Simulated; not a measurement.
# SnS2: a jump into a vacancy on the S sites, part 4 of 4

The task, for SnS2: estimate the barrier for vacancy migration on the S sites.

DFT PBEsol, scalar-relativistic, plane waves, PAW.

### 7 The nudged elastic band

The two relaxed ends go in as crystal.atoms and final_atoms; 1 inner image and the ends make 3 in all. The order of the saddle is not checked (order_check: false).

input.yaml reads:

```yaml
crystal:
  lattice:
    - [3.6512249347, -6.3241070968, 0.0]
    - [-7.3024498695, 1.0e-10, 0.0]
    - [0.0, 0.0, -12.1616564084]
  atoms:
    - { symbol: Sn, position: [0.166092603, 0.332185206, 0.3922447446] }
    - { symbol: Sn, position: [0.6666666667, 0.3333333333, 0.394994805] }
    - { symbol: Sn, position: [0.166092603, 0.833907397, 0.3922447446] }
    - { symbol: Sn, position: [0.667814794, 0.833907397, 0.3922447446] }
    - { symbol: Sn, position: [0.3578672597, 0.1789336299, 0.8460614056] }
    - { symbol: Sn, position: [0.8210663701, 0.1789336299, 0.8460614056] }
    - { symbol: Sn, position: [0.3333333333, 0.6666666667, 0.8628821715] }
    - { symbol: Sn, position: [0.8210663701, 0.6421327403, 0.8460614056] }
    - { symbol: S, position: [0.336176278, 0.168088139, 0.2736619596] }
    - { symbol: S, position: [0.831911861, 0.168088139, 0.2736619596] }
    - { symbol: S, position: [0.3333333333, 0.6666666667, 0.2733957109] }
    - { symbol: S, position: [0.831911861, 0.663823722, 0.2736619596] }
    - { symbol: S, position: [0.1631234094, 0.3262468188, 0.7398306444] }
    - { symbol: S, position: [0.6666666667, 0.3333333333, 0.7174672209] }
    - { symbol: S, position: [0.1631234094, 0.8368765906, 0.7398306444] }
    - { symbol: S, position: [0.6737531812, 0.8368765906, 0.7398306444] }
    - { symbol: S, position: [0.5032623933, 0.0065247867, 0.9788820864] }
    - { symbol: S, position: [-0.0065247867, 0.4967376067, 0.9788820864] }
    - { symbol: S, position: [0.5032623933, 0.4967376067, 0.9788820864] }
    - { symbol: S, position: [0.4982742084, 0.5017257916, 0.5163815233] }
    - { symbol: S, position: [1.0034515831, 0.5017257916, 0.5163815233] }
    - { symbol: S, position: [0.4982742084, 0.9965484169, 0.5163815233] }
    - { symbol: S, position: [1.0, 1.0, 0.5138696344] }
total_charge: 2
basis:
  ecutwfc: 420
kpoints:
  mp_grid: { grid: [6, 6, 2] }
hamiltonian:
  xc: pbesol
scf:
  occupations: { method: gaussian, width: 0.05 }
output:
  forces: true
neb:
  images: 1
  f_tol: 0.05
  max_iterations: 60
  order_check: false
  final_atoms:
    - { symbol: Sn, position: [0.1666666667, 0.3333333333, 0.3612379953] }
    - { symbol: Sn, position: [0.6658371558, 0.3316743115, 0.3590730768] }
    - { symbol: Sn, position: [0.1683256885, 0.8341628442, 0.3590730768] }
    - { symbol: Sn, position: [0.6658371558, 0.8341628442, 0.3590730768] }
    - { symbol: Sn, position: [0.3452212773, 0.1547787227, 0.9006775664] }
    - { symbol: Sn, position: [0.8095574453, 0.1547787227, 0.9006775664] }
    - { symbol: Sn, position: [0.3452212773, 0.6904425547, 0.9006775664] }
    - { symbol: Sn, position: [0.8333333333, 0.6666666667, 0.88323519] }
    - { symbol: S, position: [0.3325322207, 0.1674677793, 0.2380737804] }
    - { symbol: S, position: [0.8349355585, 0.1674677793, 0.2380737804] }
    - { symbol: S, position: [0.3325322207, 0.6650644415, 0.2380737804] }
    - { symbol: S, position: [0.8333333333, 0.6666666667, 0.2345704196] }
    - { symbol: S, position: [0.0025860338, 0.0051720676, 1.007684042] }
    - { symbol: S, position: [0.6630461225, 0.3260922449, 0.7679897739] }
    - { symbol: S, position: [0.1739077551, 0.8369538775, 0.7679897739] }
    - { symbol: S, position: [0.6630461225, 0.8369538775, 0.7679897739] }
    - { symbol: S, position: [0.5, 0.0, 1.0292708288] }
    - { symbol: S, position: [0.0025860338, 0.4974139662, 1.007684042] }
    - { symbol: S, position: [0.4948279324, 0.4974139662, 1.007684042] }
    - { symbol: S, position: [0.5026152463, 0.5013076232, 0.4791250964] }
    - { symbol: S, position: [0.9986923768, 0.5013076232, 0.4791250964] }
    - { symbol: S, position: [0.5, 1.0, 0.479969344] }
    - { symbol: S, position: [0.9986923768, 0.9973847537, 0.4791250964] }
  climbing: immediate
```

On the command line:

```console
dft run input.yaml --threads 4 --pin off --max-ram 9216MiB --backend cpu --events-out ev --progress --plain --runs-dir out
```

Output:

```text
Warning: neb: disabling space-group detection — the band's intermediate images generally break the endpoint symmetry, so no spatial operation reduces the k-mesh or symmetrises the density, except that a semilocal band can use its path's symmetry ahead of convergence; time reversal is kept, so that k and −k are solved as one point where they differ and the mesh holds both, and exact exchange and, on two spinor components, a DFT+U term hold to it where the run has them: on two components no moment then forms, and a state that bears one, which a typed moment (crystal.atoms[].spin; refused beside efield: under a hybrid functional) reaches, can lie lower, under hf by electronvolts; crystal.symmetry.detect: false (a key that needs symmetry detection or time reversal refuses this as the deck is read) with time_reversal: false beside it drops time reversal too
Warning: RAYON_NUM_THREADS=4 ignored (pool sized by the plan → 4); use --threads N
Engine: dft, x86_64-unknown-linux-gnu
Pseudopotentials: kind: paw
Pseudopotential: Sn, paw, valence charge 14, recommended cutoff 420 eV (normal), Sn.paw
Pseudopotential: S, paw, valence charge 6, recommended cutoff 420 eV (normal), S.paw
Functional definition: PBEsol
  exchange = pbesol_x
  correlation = pbesol_c
NEB image 0
Crystal: 23 atoms, lattice volume = 561.643 Å³
Basis set: ecut = 420 eV, 10937 PW (Γ), exchange–correlation on 100×100×180 points (8 copies of the dense FFT grid, shifted against one another)
Bands: 123, of which v1, the nominal top of the filled ones, is band 100 counted from 1 (99 counted from 0)
Symmetry: 1 space group operations
k-points: 40 of 72 (time reversal used)
Non-local potential: Sn, projectors of the file, l = 0: 2, l = 1: 2, l = 2: 2, l = 3: 2
Non-local potential: S, projectors of the file, l = 0: 2, l = 1: 2, l = 2: 2
PAW form: soft (Blöchl's): semilocal exchange-correlation on the pseudo side does not see the compensation charge
PAW frozen core: Sn, regenerated for the run's functional, and the local potential with it (the file was generated under x = pbe(κ = 0.804, μ = 0.2195149727645171), c = pbe(β = 0.06672455060314922))
PAW frozen core: S, regenerated for the run's functional, and the local potential with it (the file was generated under x = pbe(κ = 0.804, μ = 0.2195149727645171), c = pbe(β = 0.06672455060314922))
PAW one-centre angular grid: Sn, 590 points (default); XC on 64 Gauss nodes
PAW one-centre angular grid: S, 110 points (default); XC on 64 Gauss nodes
Initial density: superposition of atomic densities (neutral atoms scaled as one to the charged cell's electrons: chi_scale 0, normalization atom), corrected by the library's trained network
Initial wavefunctions: pseudopotential atomic-orbital guess
Functional: x = pbesol(κ = 0.804, μ = 0.12345679012345678), c = pbesol(β = 0.046)
SCF iter   1: F=—  HF=-60894.745400 eV  |F-HF|=—  |Δ(HF+E_count)|=         —  Δρ=1.86e-2  dr2=7.95e0  ethr=1.77e-3  ⟨swp⟩=7.0  Hψ=21346  notcnv=0  defer=189
preconditioner: auto → Resta (q_TF=auto, 2.297 Å⁻¹)  ε∞=3.0  [insulator: Δε(μ)=0.689 eV  Ē_g=15.851 eV  σ=0.050 eV  W_gap=1.00  n_scr=122 (ndim 8)  ℏωp=22.2 eV  f_vac=0.097  D(μ)=0.00/eV (n_scr^D=0)  ε∞_Penn≈3.0]
SCF iter   2: F=—  HF=-60892.974445 eV  |F-HF|=—  |Δ(HF+E_count)|=    1.77e0  Δρ=7.68e-3  dr2=1.32e0  ethr=1.77e-3  ⟨swp⟩=4.0  Hψ=10278  notcnv=0  defer=589
SCF iter   3: F=—  HF=-60892.783220 eV  |F-HF|=—  |Δ(HF+E_count)|=   1.91e-1  Δρ=3.67e-3  dr2=4.59e-1  ethr=6.62e-4  ⟨swp⟩=3.0  Hψ=6343  notcnv=0  defer=613
SCF iter   4: F=—  HF=-60892.707584 eV  |F-HF|=—  |Δ(HF+E_count)|=   7.56e-2  Δρ=1.58e-3  dr2=2.96e-2  ethr=2.30e-4  ⟨swp⟩=2.0  Hψ=5641  notcnv=0  defer=628
SCF iter   5: F=—  HF=-60892.697063 eV  |F-HF|=—  |Δ(HF+E_count)|=   1.05e-2  Δρ=4.79e-4  dr2=6.88e-3  ethr=1.48e-5  ⟨swp⟩=2.5  Hψ=8211  notcnv=0  defer=628
SCF iter   6: F=—  HF=-60892.696855 eV  |F-HF|=—  |Δ(HF+E_count)|=   2.08e-4  Δρ=2.45e-4  dr2=7.61e-4  ethr=3.44e-6  ⟨swp⟩=2.0  Hψ=5423  notcnv=0  defer=628
SCF iter   7: F=—  HF=-60892.697715 eV  |F-HF|=—  |Δ(HF+E_count)|=   8.60e-4  Δρ=9.37e-5  dr2=1.94e-4  ethr=3.81e-7  ⟨swp⟩=2.0  Hψ=6260  notcnv=0  defer=628
SCF iter   8: F=—  HF=-60892.697881 eV  |F-HF|=—  |Δ(HF+E_count)|=   1.66e-4  Δρ=4.22e-5  dr2=2.70e-5  ethr=9.69e-8  ⟨swp⟩=2.0  Hψ=6189  notcnv=0  defer=628
SCF iter   9: F=—  HF=-60892.697636 eV  |F-HF|=—  |Δ(HF+E_count)|=   2.45e-4  Δρ=2.04e-5  dr2=5.50e-6  ethr=1.35e-8  ⟨swp⟩=2.6  Hψ=6721  notcnv=0  defer=628
SCF iter  10: F=—  HF=-60892.697641 eV  |F-HF|=—  |Δ(HF+E_count)|=   4.95e-6  Δρ=7.69e-6  dr2=6.95e-7  ethr=2.75e-9  ⟨swp⟩=2.1  Hψ=6272  notcnv=0  defer=628
SCF iter  11: F=—  HF=-60892.697643 eV  |F-HF|=—  |Δ(HF+E_count)|=   1.61e-6  Δρ=2.70e-6  dr2=1.01e-7  ethr=3.47e-10  ⟨swp⟩=2.8  Hψ=6352  notcnv=0  defer=628
SCF iter  12: F=-60892.697643 eV  HF=-60892.697643 eV  |F-HF|=3.24e-9  |Δ(HF+E_count)|=   3.19e-7  Δρ=1.66e-6  dr2=5.94e-8  ethr=5.00e-11  ⟨swp⟩=4.3  Hψ=15364  notcnv=0
SCF 1 converged in 12 iterations: F = -60892.697643 eV  dr2 = 5.94e-8
NSCF: frozen V_eff on 40 k-points
NEB image 2
[... 13 lines left out ...]
SCF 2 converged in 12 iterations: F = -60892.711377 eV  dr2 = 2.10e-8
NSCF: frozen V_eff on 40 k-points
NEB end point (image 0): max|allowed force component| = 2.431e-3 eV/Å (the criterion of neb.relax_end_points is 1.000e-2)
NEB end point (image 2): max|allowed force component| = 1.663e-2 eV/Å (the criterion of neb.relax_end_points is 1.000e-2)
NEB image 1
[... 13 lines left out ...]
SCF 3 converged in 12 iterations: F = -60886.995688 eV  dr2 = 2.64e-8
NEB iter   1: max|band force component| = 1.074e1 eV/Å  barrier→ = 5.7020 eV  barrier← = 5.7157 eV  CI = image 1  Δτ_max = 0.2000 Å  (36 SCF iters)
[... from here on, the SCF cycles and remarks between the steps are left out, and one step in 2 is shown ...]
NEB iter   2: max|band force component| = 2.433e0 eV/Å  barrier→ = 2.5236 eV  barrier← = 2.5374 eV  CI = image 1  Δτ_max = 0.2000 Å  (11 SCF iters)
NEB iter   4: max|band force component| = 2.880e-1 eV/Å  barrier→ = 2.1091 eV  barrier← = 2.1228 eV  CI = image 1  Δτ_max = 0.0506 Å  (11 SCF iters)
NEB iter   6: max|band force component| = 6.886e-2 eV/Å  barrier→ = 2.0657 eV  barrier← = 2.0795 eV  CI = image 1  Δτ_max = 0.1037 Å  (9 SCF iters)
NEB iter   8: max|band force component| = 2.532e-1 eV/Å  barrier→ = 2.0418 eV  barrier← = 2.0555 eV  CI = image 1  Δτ_max = 0.1031 Å  (11 SCF iters)
NEB iter  10: max|band force component| = 6.107e-1 eV/Å  barrier→ = 1.8340 eV  barrier← = 1.8477 eV  CI = image 1  Δτ_max = 0.1919 Å  (12 SCF iters)
NEB iter  12: max|band force component| = 3.691e-1 eV/Å  barrier→ = 1.5233 eV  barrier← = 1.5371 eV  CI = image 1  Δτ_max = 0.1296 Å  (10 SCF iters)
NEB iter  14: max|band force component| = 3.823e-1 eV/Å  barrier→ = 1.5345 eV  barrier← = 1.5482 eV  CI = image 1  Δτ_max = 0.1273 Å  (9 SCF iters)
NEB iter  16: max|band force component| = 1.525e-1 eV/Å  barrier→ = 1.4779 eV  barrier← = 1.4917 eV  CI = image 1  Δτ_max = 0.0416 Å  (9 SCF iters)
NEB iter  18: max|band force component| = 1.527e-1 eV/Å  barrier→ = 1.4642 eV  barrier← = 1.4780 eV  CI = image 1  Δτ_max = 0.0413 Å  (7 SCF iters)
NEB iter  20: max|band force component| = 1.436e-1 eV/Å  barrier→ = 1.4475 eV  barrier← = 1.4612 eV  CI = image 1  Δτ_max = 0.0760 Å  (8 SCF iters)
NEB iter  22: max|band force component| = 1.401e-1 eV/Å  barrier→ = 1.4272 eV  barrier← = 1.4409 eV  CI = image 1  Δτ_max = 0.0576 Å  (8 SCF iters)
NEB iter  24: max|band force component| = 1.198e-1 eV/Å  barrier→ = 1.4035 eV  barrier← = 1.4173 eV  CI = image 1  Δτ_max = 0.0355 Å  (9 SCF iters)
NEB iter  26: max|band force component| = 1.739e-1 eV/Å  barrier→ = 1.3971 eV  barrier← = 1.4108 eV  CI = image 1  Δτ_max = 0.0178 Å  (6 SCF iters)
NEB iter  28: max|band force component| = 1.120e-1 eV/Å  barrier→ = 1.3864 eV  barrier← = 1.4002 eV  CI = image 1  Δτ_max = 0.0704 Å  (8 SCF iters)
NEB image 1
[... 3 lines left out ...]
Step cancelled. What follows is not a result of the run: it is the report of the last solve that finished, which converged after 8 SCF iterations.
Free energy (F): -60891.311223 eV
Harris-Foulkes:  -60891.311223 eV  (|F-HF|=2.92e-8)
Internal energy: -60891.310825 eV  (E = F + TS)
E sigma→0 (E₀):  -60891.311024 eV
Entropy (-TS):   -0.000398 eV (-0.017 meV/atom)
Fermi energy:    6.209403 eV
--- Per-component energies (eV) ---
  E_band       = -1148.817829
  E_kinetic    = 3071.662690
  E_local      = -14207.500660  (includes V_loc(G=0)·N_el)
  E_nonlocal   = 201.658998
  E_hartree    = 7404.027582
  E_xc         = -4441.082360
  E_vxc        = -2044.127530  (∫ρ·V_xc dr)
  E_paw        = -41325.343060  (= ΣΔE_a)
  E_vpaw       = -2978.566124  (= ΣTr[D̂ρ^β])
  E_aug_tail   = 0.000020  (compensation charges beyond the density's cutoff)
  E_ewald      = -11597.941992
  E_core_change = 3.207958  (= ΣΔE_core)
  E_smearing   = -0.000398  (= −TS)
  E_closure    = -0.000000  (closes the sum)
  E_deformation_potential = 24.919002  (in the stress; not in F)
  Σ components = -60891.311223   (vs F -60891.311223, Δ=0.00e0)
--- Forces (eV/Å), atoms counted from 1 ---
  atom   1  Sn     0.01107427     0.00639457     0.01005748
  atom   2  Sn     0.00651162     0.00375869     0.00379664
  atom   3  Sn    -0.00555810     0.00622189    -0.00118689
  atom   4  Sn     0.00260867    -0.00792488    -0.00118670
  atom   5  Sn     0.07295603     0.03595756     0.09325899
  atom   6  Sn     0.06762168     0.04520438     0.09326495
  atom   7  Sn     0.08014926     0.04627687    -0.04509799
  atom   8  Sn     0.01024456     0.00591130    -0.05762780
  atom   9  S     -0.00062678     0.00373746    -0.00807145
  atom  10  S      0.00292336    -0.00241167    -0.00807100
  atom  11  S      0.00774232     0.00447003     0.00127256
  atom  12  S     -0.00148563    -0.00085721    -0.02286627
  atom  13  S     -0.11218787    -0.06476856    -0.07802030
  atom  14  S      0.01735487     0.01001883     0.00010454
  atom  15  S     -0.02635373    -0.02142213     0.00918964
  atom  16  S     -0.03173099    -0.01211289     0.00918823
  atom  17  S     -0.02339248    -0.01350784     0.00460901
  atom  18  S     -0.03236056    -0.04823201     0.00599104
  atom  19  S     -0.05794691    -0.00390638     0.00599091
  atom  20  S      0.00013669     0.00050928    -0.00269303
  atom  21  S      0.00050898    -0.00013620    -0.00269346
  atom  22  S      0.00716802     0.00413856    -0.00699797
  atom  23  S      0.00465314     0.00268632    -0.00225999
  max |Σ_I F_I| component: 4.89e-5 eV/Å
--- Band table (eV; the first three rows and the last of 40) ---
[... 4 lines left out ...]
End of that report.
this run last wrote the band of iteration 28 to <dir>
Error: SIGTERM received: cancelled by the caller after 1 completed SCF iterations
```

Wall time 18 min (4 threads of Intel Xeon 6975P-C (Granite Rapids), shared host).

It was stopped at the time limit.

### 8 Images and energies

How the band settled:

```
iteration  largest band force (eV/Å)  highest image (eV)
        1                     10.745               5.702
        3                      1.077               2.172
        5                      0.131               2.070
        7                      0.181               2.054
        9                      0.426               1.998
       11                      0.564               1.617
       13                      0.575               1.578
       15                      0.247               1.507
       17                      0.163               1.467
       19                      0.160               1.452
       21                      0.131               1.438
       23                      0.142               1.417
       25                      0.140               1.398
       27                      0.160               1.393
       28                      0.112               1.386
```

The last band, not converged; the path length counts the moves of all atoms, and energies start from image 0:

```
image  path (Å)  energy (eV)  atom 13: x, y, z (Å)
    0     0.000        0.000   -1.79, -1.03, -9.00
    1     2.676        1.386  -1.54, -0.89, -10.64
    2     5.340       -0.014  -0.03, -0.02, -12.26
```

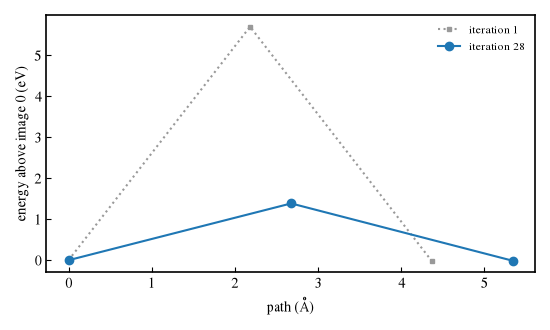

Energy along the first and the last band; lines join the images.

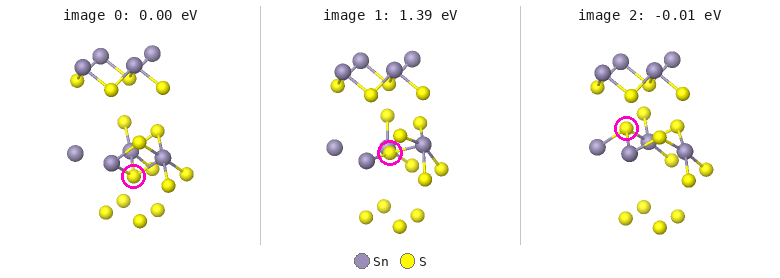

Images of the last band. Atom 13 is ringed. Each atom of the cell is drawn once, at one copy chosen for all pictures, so bonds across the cell's faces may be missing.

The highest image, positions (Å) and true forces (eV/Å):

```xyz
23
Lattice="3.651 -6.324 0.000 -7.302 0.000 0.000 0.000 0.000 -12.162" Properties=species:S:1:pos:R:3:forces:R:3 pbc="T T T" image=1
Sn   -1.823   -1.052   -4.429    0.011    0.006    0.010
Sn   -0.002   -4.217   -4.412    0.007    0.004    0.004
Sn   -5.487   -1.055   -4.445   -0.006    0.006   -0.001
Sn   -3.658   -4.225   -4.445    0.003   -0.008   -0.001
Sn    0.350   -2.248  -10.466    0.073    0.036    0.093
Sn    1.880   -4.897  -10.466    0.068    0.045    0.093
Sn   -3.666   -2.117  -11.425    0.080    0.046   -0.045
Sn   -1.646   -5.166  -10.695    0.010    0.006   -0.058
S     0.005   -2.101   -2.947   -0.001    0.004   -0.008
S     1.834   -5.269   -2.947    0.003   -0.002   -0.008
S    -3.662   -2.114   -2.947    0.008    0.004    0.001
S    -1.843   -5.280   -2.963   -0.001   -0.001   -0.023
S    -1.540   -0.889  -10.642   -0.112   -0.065   -0.078
S     0.012   -4.209   -8.965    0.017    0.010    0.000
S    -5.147   -1.040   -9.370   -0.026   -0.021    0.009
S    -3.475   -3.937   -9.370   -0.032   -0.012    0.009
S     1.593   -3.296  -12.383   -0.023   -0.014    0.005
S    -3.851    0.126  -12.440   -0.032   -0.048    0.006
S    -1.817   -3.398  -12.440   -0.058   -0.004    0.006
S    -1.822   -3.160   -5.889    0.000    0.001   -0.003
S     0.004   -6.322   -5.889    0.001    0.000   -0.003
S    -5.483   -3.166   -5.898    0.007    0.004   -0.007
S    -3.661   -6.330   -5.910    0.005    0.003   -0.002
```

### 9 Outcome

The summary covers parts 1 to 4.

| quantity | value |
| --- | --- |
| half-way point above the relaxed vacancy | -0.01 eV (the atom slid off) |
| straight-line midpoint, unrelaxed | 5.70 eV |
| band | not converged after 28 iterations |

In words: Symmetry does not hold the atom half-way: it slid along the path while relaxing, so that start gives no barrier. The band did not converge, so it gives no barrier. A cell of 23 atoms lets the vacancy feel its images, and no correction for its charge of +2 is applied.
